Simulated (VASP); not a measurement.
System: RbCl, space group Fm-3m (No. 225).

Starting cell:
```yaml
crystal:
  lattice:
    - [0.00000, 3.27432, 3.27432]
    - [3.27432, 0.00000, 3.27432]
    - [3.27432, 3.27432, 0.00000]
  atoms:
    - { symbol: Rb, position: [0.00000, 0.00000, 0.00000] }
    - { symbol: Cl, position: [0.50000, 0.50000, 0.50000] }
```

Method: plane-wave DFT, no spin polarisation; elastic constants in Voigt order on the axes of the given cell (VASP 6.6.1). Level: PBEsol.

- k mesh: 8×8×8
- occupations: Gaussian
- smearing width: 0.03 eV
- potentials: VASP PAW PBE potentials, recommended
- wave cutoff: 600 eV
- read at: relaxed cell

The cell shown is the relaxed one, at which the result was read.

Predict the Young's modulus as a surface whose radius and colour give its value in each direction.

Over all directions E runs from 13.9 to 37.7 GPa, a ratio of 2.7, a strong anisotropy. E is 37.7 GPa along x, y and z alike, and 13.9 GPa along the body diagonal x + y + z. The Hill averages are K = 16.6 GPa and G = 8.4 GPa; K/G = 1.98.

Stiffness matrix C (GPa), Voigt order:
|  | xx | yy | zz | yz | xz | xy |
| --- | --- | --- | --- | --- | --- | --- |
| xx | 39.0 | 5.4 | 5.4 | 0.0 | 0.0 | 0.0 |
| yy | 5.4 | 39.0 | 5.4 | 0.0 | 0.0 | 0.0 |
| zz | 5.4 | 5.4 | 39.0 | 0.0 | 0.0 | 0.0 |
| yz | 0.0 | 0.0 | 0.0 | 5.1 | 0.0 | 0.0 |
| xz | 0.0 | 0.0 | 0.0 | 0.0 | 5.1 | 0.0 |
| xy | 0.0 | 0.0 | 0.0 | 0.0 | 0.0 | 5.1 |

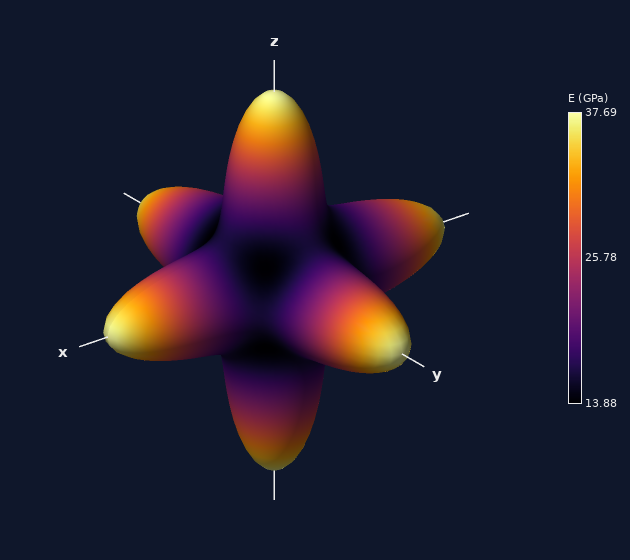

Timing: the PBEsol elastic-constant run behind this (2 atoms in its input) took 16 min (wall time) on one MPI rank of Intel Xeon Platinum 8375C (Ice Lake). Command: `mpirun -np 1 vasp_std > vasp.out`. The host was shared with other jobs, which can slow a run.
